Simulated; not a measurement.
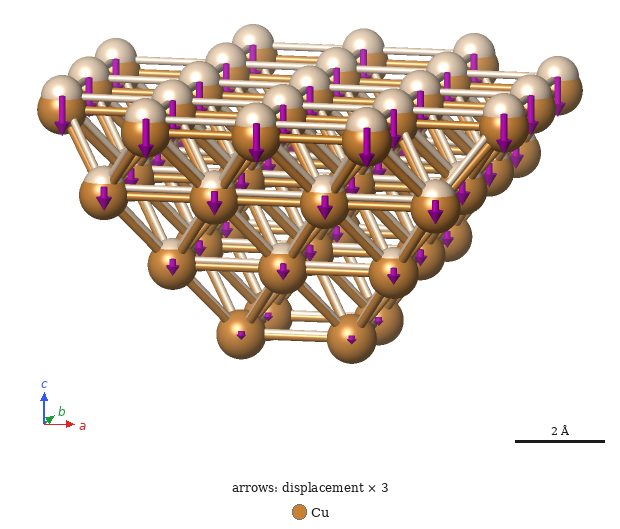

This is a constrained relaxation of a slab of composition Cu. The starting structure is drawn faded, the final one solid; purple arrows show the displacements, magnified 3 times.

Style: ball-and-stick. Shown: the atoms within 5.8 Å of the atom that moves most (axes of the 3 × 3 repeat of the cell, outlined in the plane, without the vacuum), slightly off an axis.

The slab is the (1 0 0) face of Cu. The run lets the atoms move in a fixed cell, from this start: the (1 0 0) slab of Cu, cut from the database cell, not relaxed. 3 atoms are held fixed.

Method: Kohn-Sham DFT of a periodic cell, PBEsol, built-in PAW.

The input:
```yaml
crystal:
  lattice:
    - [2.556191014, 0.0, 0.0]
    - [0.0, 2.556191014, 0.0]
    - [0.0, 0.0, 25.845]
  atoms:
    - { symbol: Cu, position: [0.5, 0.5, 0.2901915264] }
    - { symbol: Cu, position: [0.0, 0.0, 0.3601276843] }
    - { symbol: Cu, position: [0.5, 0.5, 0.4300638421] }
    - { symbol: Cu, position: [0.0, 0.0, 0.5] }
    - { symbol: Cu, position: [0.5, 0.5, 0.5699361579] }
    - { symbol: Cu, position: [0.0, 0.0, 0.6398723157] }
    - { symbol: Cu, position: [0.5, 0.5, 0.7098084736] }
hamiltonian:
  xc: pbesol
  pseudopotentials: { kind: paw }
kpoints:
  mp_grid: { grid: [10, 10, 1] }
scf:
  occupations: { method: fermi_dirac, width: 0.05 }
output:
  forces: true
  eigenvalues: true
  write_density: true
  write_potential: true
  elf: true
  volumetric_format: npy
relax:
  f_tol: 0.02
  max_steps: 40
  constraints: [{ sites: [0, 1, 2] }]
efield:
  axis: 3
  dipole_correction: true
  ramp_width: 0.04
```

Launched with:
```bash
dft run input.yaml --threads 4 --pin off --max-ram 11264MiB --backend cpu --events-out ev --progress --plain --runs-dir out
```

What happened in the run?

Answer. The energy falls by 54.8 meV per cell of the calculation in 3 geometry steps. Largest force component left free by the constraints: 0.47 eV/Å at the start, 0.00065 eV/Å at the end. A Cu atom moves most: 0.30 Å along the normal (−c). The cell doesn't change. Among the contacts that change: Cu–Cu 2.556 → 2.473 Å, Cu–Cu 2.556 → 2.512 Å.

Timing: the PBEsol relaxation behind this (7 atoms in its input) took 53 s of wall time on 4 threads of Arm Neoverse V2, with a peak memory of 0.68 GiB. The host was shared, so the time is rough. The program was a development build.
